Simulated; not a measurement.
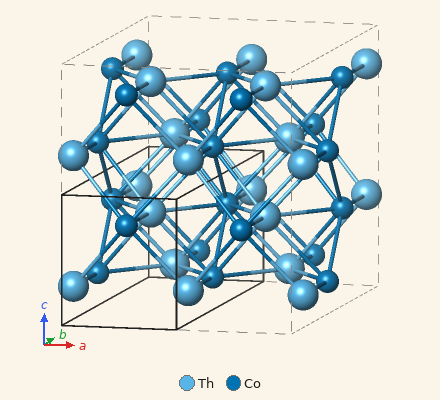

ThCo (Cmcm, No. 63): a calculation's starting geometry.

```
CELL_PARAMETERS angstrom
3.74000 0.00000 0.00000
0.00000 10.88000 0.00000
0.00000 0.00000 4.16000
ATOMIC_POSITIONS crystal
Th 0.50000 0.63600 0.25000
Th 0.00000 0.86400 0.75000
Co 0.50000 0.91600 0.25000
Co 0.00000 0.58400 0.75000
Th 0.00000 0.13600 0.25000
Th 0.50000 0.36400 0.75000
Co 0.00000 0.41600 0.25000
Co 0.50000 0.08400 0.75000
```

> What will a projected-potential map along [010] show? Computed as the sum of neutral-atom potentials (tabulated electron scattering factors, B = 0.8 Å²) projected along the beam and smoothed by 0.25 Å; brighter is more positive. The display is stretched by a gamma of 0.7; percentages refer to the linear signal.

The projected structure repeats with a cell of 1.87 × 2.08 Å, 90°. All columns are alike (Th + Co). The shortest distance between visible columns is 1.87 Å in projection. Along the beam the structure repeats every 10.88 Å (by the cell; the image doesn't show it).

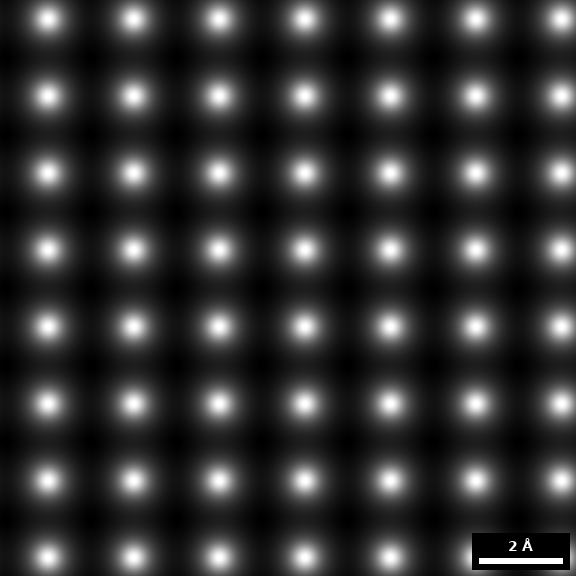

The simulated image.

> What mean inner potential do neutral atoms give for this crystal?

About 30 V (the sum of the forward scattering factors over the cell volume; bonding usually lowers the true value).

The calculation behind this (4 atoms in its input) took 41 s of wall time on 2 threads of Arm Neoverse V2, with a peak memory of 0.65 GiB. Command: `dft run input.yaml --threads 2 --pin off --max-ram 5120MiB --backend cpu --events-out ev --progress --plain --runs-dir out`. The host was shared with other jobs. The program was a development build.
